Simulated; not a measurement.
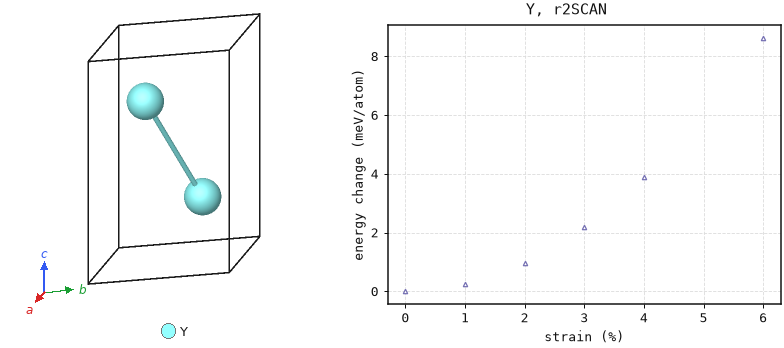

Method: energy, stress and cell of a relaxed crystal along a series of strains, atoms and what the cell freedom names relaxed within the symmetry; plane waves with PAW datasets, Γ-centred k mesh; energies extrapolated to zero smearing. Level: r2SCAN, no spin polarisation.

- wave cutoff: 500 eV
- k mesh: 18×18×10
- occupations: Gaussian
- smearing width: 0.1 eV
- strain kind: shear ca
- cell freedom: cell held, c moved along a by strain times its height

Cell as given: a = 3.682 Å, b = 3.682 Å, c = 5.697 Å, α = 90.00°, β = 90.00°, γ = 120.00°; 2 atoms.

Figure. Energy change against strain for Y, space group P6_3/mmc (No. 194). The cell is drawn beside the plot.

The energy change rises from 0.00 meV/atom at strain 0 % to 8.62 meV/atom at 6 %. The solid is metallic at every point.

Cost: 6 timed runs behind this (inputs of 2 atoms) took 11 s to 4.3 min of wall time each (median 3.7 min), on one thread of Arm Neoverse V2 or Intel Xeon 6975P-C (Granite Rapids). The hosts were shared, so the times are rough. The program was a development build.
